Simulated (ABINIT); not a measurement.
Single-point calculation, with input and output: Al

- system: Al (P-1, 1 atom in the cell)
- method: Kohn-Sham DFT of a periodic cell, PBEsol, PseudoDojo NC SR PBEsol v0.4.1 standard, no spin polarisation (ABINIT 10.8.3)

The structure derives from a Materials Project entry.

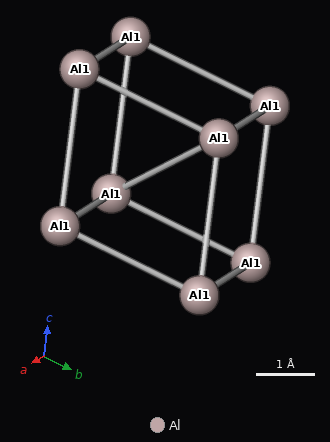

*The input geometry (ball-and-stick view of the cell of the calculation, seen slightly off an axis; atoms are numbered from 1 in the order of the input).*

Near neighbours in the crystal (not all of them lie inside the picture): Al has 8 Al at 2.69 to 2.81 Å.

Input file
```
pp_dirpath "./"
pseudos "Al.upf"

acell 2.8099890749 2.7518108514 2.7864340219 Angstrom
rprim
    -0.6046108916     0.5566946911     0.5696812184
     0.5926835412    -0.5752244923     0.5637756677
     0.5958748662     0.5542298823    -0.5811732800
ntypat 1
znucl 13
natom 1
typat 1
xred
    -0.0006930000     0.0123870000     0.0058490000
chkprim 0
chksymtnons 0
tolsym 1.0e-6

ecut 544.227725 eV

kptopt 1
ngkpt 12 12 12
nshiftk 1
shiftk 0.0 0.0 0.0

ixc -116133

nband 6
occopt 3
tsmear 0.05 eV

nstep 100
tolvrs 1.0e-10

iomode 3
prtwf 0
prtden 0
prteig 0
prtebands 0
enunit 2
```

Run on 1 thread of Arm Neoverse V2, 24 GiB of memory available, shared host.

Launch command:
```bash
abinit run.abi > log 2>&1
```

Output
```
.Version 10.8.3 of ABINIT
 Symmetries : space group P-1 (#  2); Bravais aP (primitive triclinic)
================================================================================
 Values of the parameters that define the memory need of the present run
     intxc =       0    ionmov =       0      iscf =       7    lmnmax =       6
     lnmax =       6     mgfft =      24  mpssoang =       3    mqgrid =    3001
     natom =       1  nloc_mem =       1    nspden =       1   nspinor =       1
    nsppol =       1      nsym =       2    n1xccc =    2501    ntypat =       1
    occopt =       3   xclevel =       2
       mpw =         478          nfft =       13824          nkpt =         868
================================================================================
================================================================================

--------------------------------------------------------------------------------
------------- Echo of variables that govern the present computation ------------
--------------------------------------------------------------------------------
 -outvars: echo values of preprocessed input variables --------
            acell      5.3101097684E+00  5.2001688594E+00  5.2655971693E+00 Bohr
              amu      2.69815390E+01
          chkprim           0
      chksymtnons           0
             ecut      2.00000000E+01 Hartree
           enunit           2
                       outvar_i_n : Printing only first  50 k-points.
              ixc     -116133
                       outvar_i_n : Printing only first  50 k-points.
         kptrlatt       12    0    0      0   12    0      0    0   12
          kptrlen      6.09026851E+01
            natom           1
            nband           6
            ngfft          24      24      24
             nkpt         868
            nstep         100
             nsym           2
           ntypat           1
                       prtocc : prtvol=0, do not print more k-points.
           occopt           3
           prtden           0
        prtebands           0
           prteig           0
            prtwf           0
            rprim     -6.0461089160E-01  5.5669469110E-01  5.6968121840E-01
                       5.9268354120E-01 -5.7522449230E-01  5.6377566770E-01
                       5.9587486620E-01  5.5422988230E-01 -5.8117328000E-01
          spgroup           2
           tolsym      1.00000000E-06
           tolvrs      1.00000000E-10
           tsmear      1.83746611E-03 Hartree
            typat      1
                       outvars : Printing only first  50 k-points.
           xangst      3.1091467896E-02 -1.1658800915E-02  8.6360118867E-03
            xcart      5.8754359176E-02 -2.2031940686E-02  1.6319697286E-02
             xred     -6.9300000000E-04  1.2387000000E-02  5.8490000000E-03
            znucl       13.00000

================================================================================

 chkinp: Checking input parameters for consistency.

================================================================================
== DATASET  1 ==================================================================

--- !DatasetInfo
iteration_state: {dtset: 1, }
dimensions: {natom: 1, nkpt: 868, mband: 6, nsppol: 1, nspinor: 1, nspden: 1, mpw: 478, }
cutoff_energies: {ecut:  20.0, pawecutdg:  -1.0, }
electrons: {nelect:   3.00000000E+00, charge:   0.00000000E+00, occopt:   3.00000000E+00, tsmear:   1.83746611E-03, }
meta: {optdriver: 0, ionmov: 0, optcell: 0, iscf: 7, paral_kgb: 0, }
...

 Real(R)+Recip(G) space primitive vectors, cartesian coordinates (Bohr,Bohr^-1):
 R(1)= -3.2105502  2.9561099  3.0250698  G(1)=  0.0054998  0.1713080  0.1690050
 R(2)=  3.0820545 -2.9912645  2.9317287  G(2)=  0.1643575  0.0030659  0.1714389
 R(3)=  3.1376370  2.9183513 -3.0602244  G(3)=  0.1628929  0.1722773  0.0045305
 Unit cell volume ucvol=  1.0875427E+02 bohr^3
 Angles (23,13,12)=  1.07055190E+02  1.12508414E+02  1.10940296E+02 degrees

 getcut: wavevector=  0.0000  0.0000  0.0000  ngfft=  24  24  24
         ecut(hartree)=     20.000   => boxcut(ratio)=   2.24690

 getcut : COMMENT -
  Note that boxcut > 2.2 ; recall that boxcut=Gcut(box)/Gcut(sphere) = 2
  is sufficient for exact treatment of convolution.
  Such a large boxcut is a waste : you could raise ecut
  e.g. ecut=   25.242798 Hartrees makes boxcut=2

--- Pseudopotential description ------------------------------------------------
- pspini: atom type   1  psp file is ./Al.upf
12 -116133 2 -1 1876                          pspcod,pspxc,lmax,lloc,mmax
     nproj     2     2     2

   2.05527854E+00                                ecore*ucvol(ha*bohr**3)
--------------------------------------------------------------------------------

================================================================================

--- !BeginCycle
iteration_state: {dtset: 1, }
solver: {iscf: 7, nstep: 100, nline: 4, wfoptalg: 0, }
tolerances: {tolvrs: 1.00E-10, }
...

     iter   Etot(hartree)      deltaE(h)  residm     vres2
 ETOT  1  -2.3148065314583    -2.315E+00 9.078E-02 1.023E+00
 ETOT  2  -2.3161733650302    -1.367E-03 8.277E-02 4.538E-02
 ETOT  3  -2.3161789215475    -5.557E-06 3.149E-03 8.873E-05
 ETOT  4  -2.3161789354346    -1.389E-08 3.049E-03 1.467E-07
 ETOT  5  -2.3161789354541    -1.946E-11 1.826E-03 8.297E-10
 ETOT  6  -2.3161789354542    -8.882E-14 8.435E-04 3.372E-12

 At SCF step    6       vres2   =  3.37E-12 < tolvrs=  1.00E-10 =>converged.

 Cartesian components of stress tensor (hartree/bohr^3)
  sigma(1 1)= -1.13600486E-04  sigma(3 2)= -2.02354305E-05
  sigma(2 2)= -5.68781471E-05  sigma(3 1)= -4.86253748E-05
  sigma(3 3)= -5.76879765E-05  sigma(2 1)= -1.61093169E-05

--- !ResultsGS
iteration_state: {dtset: 1, }
comment   : Summary of ground state results
lattice_vectors:
- [ -3.2105502,   2.9561099,   3.0250698, ]
- [  3.0820545,  -2.9912645,   2.9317287, ]
- [  3.1376370,   2.9183513,  -3.0602244, ]
lattice_lengths: [   5.31011,    5.20017,    5.26560, ]
lattice_angles: [107.055, 112.508, 110.940, ] # degrees, (23, 13, 12)
lattice_volume:   1.0875427E+02
convergence: {deltae: -8.882E-14, res2:  3.372E-12, residm:  8.435E-04, diffor: null, }
etotal    :  -2.31617894E+00
entropy   :   0.00000000E+00
fermie    :   2.91803139E-01
cartesian_stress_tensor: # hartree/bohr^3
- [ -1.13600486E-04,  -1.61093169E-05,  -4.86253748E-05, ]
- [ -1.61093169E-05,  -5.68781471E-05,  -2.02354305E-05, ]
- [ -4.86253748E-05,  -2.02354305E-05,  -5.76879765E-05, ]
pressure_GPa:   2.2376E+00
xred      :
- [ -6.9300E-04,   1.2387E-02,   5.8490E-03, Al]
cartesian_forces: # hartree/bohr
- [ -0.00000000E+00,  -0.00000000E+00,  -0.00000000E+00, ]
force_length_stats: {min:   0.00000000E+00, max:   0.00000000E+00, mean:   0.00000000E+00, }
...

 Integrated electronic density in atomic spheres:
 ------------------------------------------------
 Atom  Sphere_radius  Integrated_density
    1        2.00000          0.90375401
================================================================================

 ----iterations are completed or convergence reached----

 Mean square residual over all n,k,spin=   11.300E-07; max=  84.353E-05
 reduced coordinates (array xred) for    1 atoms
      -0.000693000000      0.012387000000      0.005849000000
 rms dE/dt=  0.0000E+00; max dE/dt=  0.0000E+00; dE/dt below (all hartree)
    1       0.000000000000      0.000000000000      0.000000000000

 cartesian coordinates (angstrom) at end:
    1      0.03109146789632    -0.01165880091485     0.00863601188665

 cartesian forces (hartree/bohr) at end:
    1     -0.00000000000000    -0.00000000000000    -0.00000000000000
 frms,max,avg= 0.0000000E+00 0.0000000E+00   0.000E+00  0.000E+00  0.000E+00 h/b

 cartesian forces (eV/Angstrom) at end:
    1     -0.00000000000000    -0.00000000000000    -0.00000000000000
 frms,max,avg= 0.0000000E+00 0.0000000E+00   0.000E+00  0.000E+00  0.000E+00 e/A
 length scales=  5.310109768354  5.200168859447  5.265597169303 bohr
              =  2.809989074900  2.751810851400  2.786434021900 angstroms
 Fermi (or HOMO) energy (hartree) =   0.29180   Average Vxc (hartree)=  -0.36774
 Eigenvalues (hartree) for nkpt= 868  k points:
 kpt#   1, nband=  6, wtk=  0.00058, kpt=  0.0000  0.0000  0.0000 (reduced coord)
  -0.12298    0.75664    0.77269    0.80375    0.81654    0.83786
      occupation numbers for kpt#   1
   2.00000    0.00000    0.00000    0.00000    0.00000    0.00000
 prteigrs : prtvol=0 or 1, do not print more k-points.

 Fermi (or HOMO) energy (eV) =   7.94037   Average Vxc (eV)= -10.00677
 Eigenvalues (   eV  ) for nkpt= 868  k points:
 kpt#   1, nband=  6, wtk=  0.00058, kpt=  0.0000  0.0000  0.0000 (reduced coord)
  -3.34644   20.58911   21.02606   21.87121   22.21927   22.79944
 prteigrs : prtvol=0 or 1, do not print more k-points.

--- !EnergyTerms
iteration_state     : {dtset: 1, }
comment             : Components of total free energy in Hartree
kinetic             :  8.68186760590493E-01
hartree             :  2.71191012954672E-03
xc                  : -1.08857362408338E+00
Ewald energy        : -2.72222761747579E+00
psp_core            :  1.88983707350835E-02
local_psp           :  1.82979189912665E-01
non_local_psp       :  4.21991647685745E-01
internal            : -2.31603336250563E+00
'-kT*entropy'       : -1.45572948555801E-04
total_energy        : -2.31617893545419E+00
total_energy_eV     : -6.30264396274490E+01
band_energy         :  3.83739684894727E-01
...

 Cartesian components of stress tensor (hartree/bohr^3)
  sigma(1 1)= -1.13600486E-04  sigma(3 2)= -2.02354305E-05
  sigma(2 2)= -5.68781471E-05  sigma(3 1)= -4.86253748E-05
  sigma(3 3)= -5.76879765E-05  sigma(2 1)= -1.61093169E-05

-Cartesian components of stress tensor (GPa)         [Pressure=  2.2376E+00 GPa]
- sigma(1 1)= -3.34224168E+00  sigma(3 2)= -5.95346919E-01
- sigma(2 2)= -1.67341286E+00  sigma(3 1)= -1.43060792E+00
- sigma(3 3)= -1.69723886E+00  sigma(2 1)= -4.73952466E-01

== END DATASET(S) ==============================================================
================================================================================

 -outvars: echo values of variables after computation  --------
            acell      5.3101097684E+00  5.2001688594E+00  5.2655971693E+00 Bohr
           etotal     -2.3161789355E+00
            fcart     -0.0000000000E+00 -0.0000000000E+00 -0.0000000000E+00
            rprim     -6.0461089160E-01  5.5669469110E-01  5.6968121840E-01
                       5.9268354120E-01 -5.7522449230E-01  5.6377566770E-01
                       5.9587486620E-01  5.5422988230E-01 -5.8117328000E-01
           strten     -1.1360048582E-04 -5.6878147136E-05 -5.7687976478E-05
                      -2.0235430471E-05 -4.8625374831E-05 -1.6109316901E-05
           xangst      3.1091467896E-02 -1.1658800915E-02  8.6360118867E-03
             xred     -6.9300000000E-04  1.2387000000E-02  5.8490000000E-03
 Calculation completed.
```

Results in brief

| quantity | value |
| --- | --- |
| outcome | converged |
| space group (tolerance 0.01 Å) | P-1 (2) |
| electrons treated | 3 |
| free energy | −63.0264 eV |
| Fermi energy | 7.940 eV |
| gap on the k-point mesh | none (metallic) |
| pressure | 2.24 GPa |
| largest force (length of the vector) | under 0.001 eV/Å |
| wall time | 40 s |
| peak memory | 0.09 GiB |
